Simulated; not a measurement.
**Zr$_{5}$VSi$_{6}$O$_{24}$ (cell with a defect): density, localisation and related maps**

Input file:

```
crystal:
  lattice:
    - [-6.6161707342, 0.0, 0.0]
    - [0.0, 6.6161707342, 0.0]
    - [3.3080853671, -3.3080853671, -8.9654080826]
  atoms:
    - { symbol: V, position: [0.3333333333, 0.3333333333, 0.6666666667], spin: 2.0 }
    - { symbol: Zr, position: [0.6666666667, 0.6666666667, 0.3333333333] }
    - { symbol: Zr, position: [0.0, 0.0, 1.0] }
    - { symbol: Zr, position: [0.25, 0.75, 0.5] }
    - { symbol: Zr, position: [0.5833333333, 0.0833333333, 0.1666666667] }
    - { symbol: Zr, position: [0.9166666667, 0.4166666667, 0.8333333333] }
    - { symbol: Si, position: [0.8333333333, 0.8333333333, 0.6666666667] }
    - { symbol: Si, position: [0.1666666667, 0.1666666667, 0.3333333333] }
    - { symbol: Si, position: [0.5, 0.5, 1.0] }
    - { symbol: Si, position: [0.75, 0.25, 0.5] }
    - { symbol: Si, position: [0.0833333333, 0.5833333333, 0.1666666667] }
    - { symbol: Si, position: [0.4166666667, 0.9166666667, 0.8333333333] }
    - { symbol: O, position: [0.8936737747, 0.7093029588, 0.7873475495] }
    - { symbol: O, position: [0.2270071081, 0.0426362922, 0.4540142161] }
    - { symbol: O, position: [0.5603404414, 0.3759696255, 0.1206808828] }
    - { symbol: O, position: [0.6259696255, 0.3103404414, 0.6206808828] }
    - { symbol: O, position: [0.9593029588, 0.6436737747, 0.2873475495] }
    - { symbol: O, position: [0.2926362922, 0.9770071081, 0.9540142161] }
    - { symbol: O, position: [0.9947112573, 0.3103404414, 0.6206808828] }
    - { symbol: O, position: [0.3280445906, 0.6436737747, 0.2873475495] }
    - { symbol: O, position: [0.661377924, 0.9770071081, 0.9540142161] }
    - { symbol: O, position: [0.2270071081, 0.411377924, 0.4540142161] }
    - { symbol: O, position: [0.5603404414, 0.7447112573, 0.1206808828] }
    - { symbol: O, position: [0.8936737747, 0.0780445906, 0.7873475495] }
    - { symbol: O, position: [0.9573637078, 0.7729928919, 0.5459857839] }
    - { symbol: O, position: [0.2906970412, 0.1063262253, 0.2126524505] }
    - { symbol: O, position: [0.6240303745, 0.4396595586, 0.8793191172] }
    - { symbol: O, position: [0.6896595586, 0.3740303745, 0.3793191172] }
    - { symbol: O, position: [0.0229928919, 0.7073637078, 0.0459857839] }
    - { symbol: O, position: [0.3563262253, 0.0406970412, 0.7126524505] }
    - { symbol: O, position: [0.6896595586, 0.0052887427, 0.3793191172] }
    - { symbol: O, position: [0.0229928919, 0.338622076, 0.0459857839] }
    - { symbol: O, position: [0.3563262253, 0.6719554094, 0.7126524505] }
    - { symbol: O, position: [0.9219554094, 0.1063262253, 0.2126524505] }
    - { symbol: O, position: [0.2552887427, 0.4396595586, 0.8793191172] }
    - { symbol: O, position: [0.588622076, 0.7729928919, 0.5459857839] }
  host:
    lattice:
      - [-3.3080853671, 3.3080853671, 2.9884693609]
      - [3.3080853671, -3.3080853671, 2.9884693609]
      - [3.3080853671, 3.3080853671, -2.9884693609]
    atoms:
      - { symbol: Zr, position: [0.0, 0.0, 0.0] }
      - { symbol: Zr, position: [0.75, 0.25, 0.5] }
      - { symbol: Si, position: [0.5, 0.5, 0.0] }
      - { symbol: Si, position: [0.25, 0.75, 0.5] }
      - { symbol: O, position: [0.1346078599, 0.3189786758, 0.8156291841] }
      - { symbol: O, position: [0.0689786758, 0.7533494917, 0.6843708159] }
      - { symbol: O, position: [0.0689786758, 0.3846078599, 0.3156291841] }
      - { symbol: O, position: [0.5033494917, 0.3189786758, 0.1843708159] }
      - { symbol: O, position: [0.6810213242, 0.4966505083, 0.8156291841] }
      - { symbol: O, position: [0.6153921401, 0.9310213242, 0.6843708159] }
      - { symbol: O, position: [0.2466505083, 0.9310213242, 0.3156291841] }
      - { symbol: O, position: [0.6810213242, 0.8653921401, 0.1843708159] }
basis:
  ecutwfc: 420
  xc_grid: 2
kpoints:
  mp_grid: { grid: [2, 2, 2], shift: [0.0, 0.0, 0.0] }
hamiltonian:
  xc: pbesol
scf:
  occupations: { method: gaussian, width: 0.02 }
  lower_state_search: "off"
output:
  forces: true
  stress: false
  eigenvalues: true
  populations: true
  charged_corrections:
    defect_position: [0.33333333, 0.33333333, 0.66666667]
    epsilon: [[13.0019, 0.0, 0.0], [0.0, 13.0019, 0.0], [0.0, 0.0, 12.2345]]
  write_density: true
  write_potential: true
  elf: true
  volumetric_format: npy
magnetization:
  spin_polarized: true
relax:
  adjacent_minimum: "off"
  f_tol: 0.03
  max_steps: 40
```

Run with:

```sh
dft run input.yaml --threads 8 --pin off --max-ram 16384MiB --backend cpu --events-out ev --progress --plain --runs-dir out
```

The fields are those of the run's last geometry, not of the input's.

Spin-polarised.

All numbers below come from DFT PBEsol, scalar-relativistic, plane waves, PAW.

The density is the valence pseudo-density of a PAW calculation; it isn't the true density close to the nuclei.

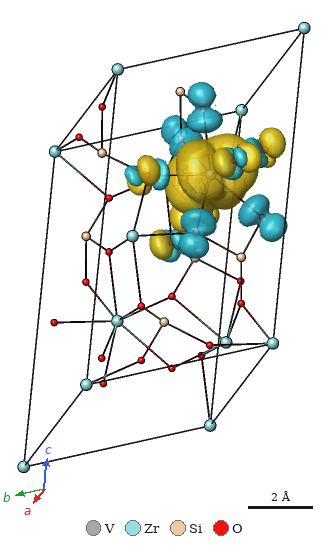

Figure 1. Isosurfaces of the spin density at +0.006 (yellow) and −0.006 e/Å³ (cyan), seen at an oblique angle. Sticks mark near contacts.

### Where is the spin, and how is it ordered?

The spin density sits on V: +0.9 μB in one cell of 36 atoms: a single local moment. The cell of the calculation (36 atoms) carries 1.0 μB of net spin moment.

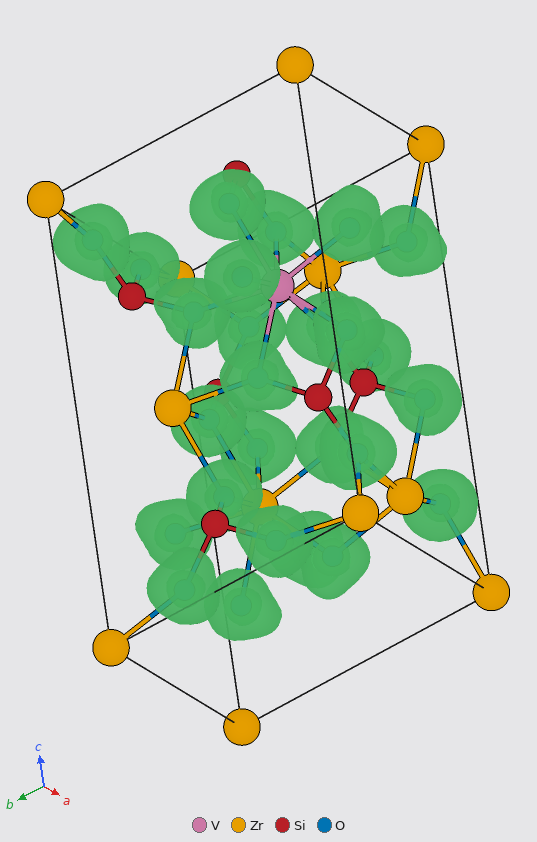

Figure 2. Isosurface of the ELF at 0.75 (green), seen at an oblique angle. Only the valence region is drawn (cores and ρ < 0.01 e/Å³ removed). Sticks mark near contacts.

### Identify the bonds, lone pairs and shells in this picture.

The ELF exceeds this value in 24 regions on O in which the atom's valence shell and bonds are merged, counted in one cell of 36 atoms. Regions shared between cells count once. Along the contacts the grid gives the following. Si–O (1.63 Å): the ELF peaks at about 0.85 between the atoms; a polar covalent bond. V–O (2.11 Å): the ELF peaks at about 0.85 in the valence shell of O, 0.7 Å from its nucleus, and is about 0.20 at the midpoint: no localised pair shows between them.

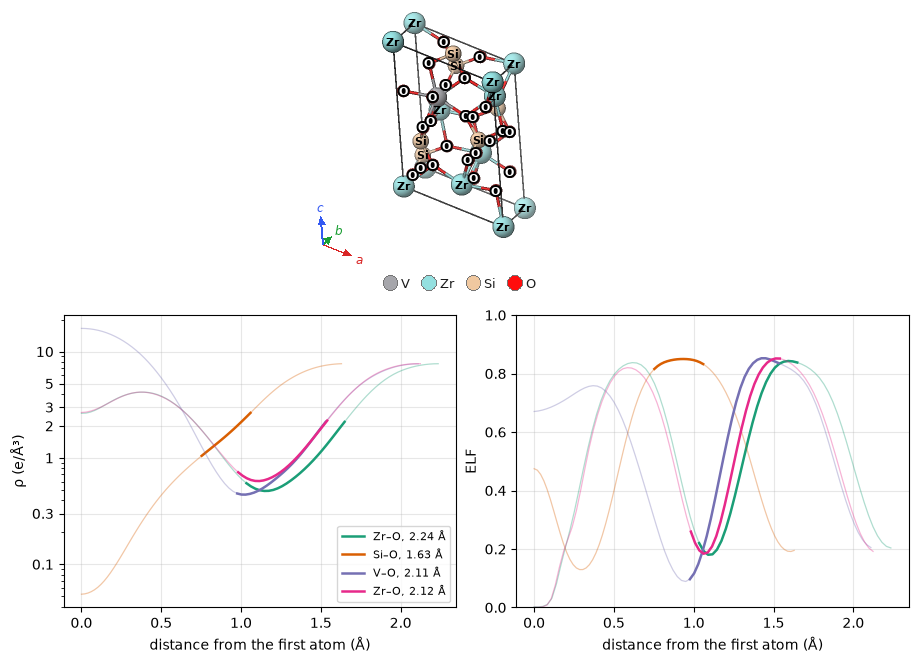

Figure 3. Valence pseudo-density and ELF along straight lines between neighbouring atoms. Thin, pale parts lie inside the atomic spheres. The structure is drawn too.

### Compare the contacts.

Zr–O (2.24 Å): the density is about 0.5 e/Å³ at the midpoint; the ELF peaks at about 0.85 in the valence shell of O, 0.6 Å from its nucleus, and drops to about 0.20 between the two atoms (no localised pair shows between them).
Si–O (1.63 Å): the density is about 1.2 e/Å³ at the midpoint; the ELF peaks at about 0.85 between the atoms: a polar covalent bond.
V–O (2.11 Å): ρ is about 0.46 e/Å³ halfway; the ELF peaks at about 0.85 in the valence shell of O, 0.7 Å from its nucleus, and is about 0.20 at the midpoint; no localised pair shows between them.
Zr–O (2.12 Å): ρ is about 0.62 e/Å³ halfway; the ELF peaks at about 0.85 in the valence shell of O, 0.6 Å from its nucleus, and drops to about 0.20 between the two atoms: no localised pair shows between them.

### Does the calculation give a band gap?

It is gapped, with a Kohn–Sham gap of 0.63 eV on the k-point mesh, an upper bound to the gap of this method.

The PBEsol relaxation behind this (36 atoms in its input) needed 60 s of wall time on 8 threads of Arm Neoverse N1, with a peak memory of 2.2 GiB. The machine was shared, and the program was a development build.
